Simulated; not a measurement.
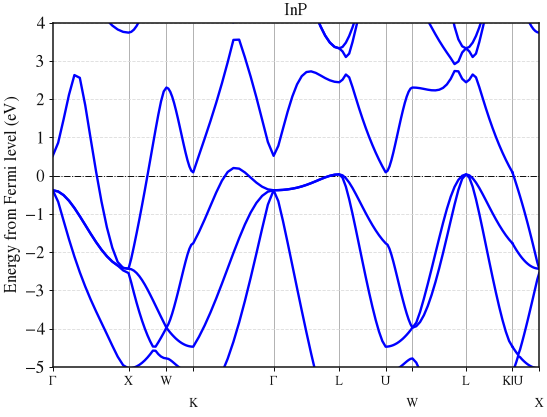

Band structure. Energies are counted from the Fermi level.

> Which Bravais lattice do the labels of the path belong to?

A face-centred cubic lattice: the path Γ–X–W–K–Γ–L–U–W–L–K|U–X runs through the special points of its Brillouin zone.

The material is rocksalt InP, space group Fm-3m (No. 225), 2 atoms in the primitive cell; cubic a = 5.538 Å.

RPBE, built-in PAW, no spin polarisation, no spin-orbit coupling, 8×8×8 k mesh, 420 eV cutoff, Fermi-Dirac smearing of 0.05 eV.

> Metal, semiconductor or insulator?

A metal: bands cross the Fermi level along this path.

> Which levels at W lie nearest to the Fermi level?

At W the nearest levels lie 3.98 eV below and 2.30 eV above the Fermi level.

Spin-orbit coupling is left out, which matters for In. The PAW data sets were made with another functional. The k mesh is thin for a metal, so its Fermi level is uncertain. The usual form of InP is zincblende.

The RPBE band structure behind this (2 atoms in its input) needed 2 s of wall time on 2 threads of Arm Neoverse V1, with a peak memory of 0.3 GiB. The host was shared with other jobs. The program was a development build.
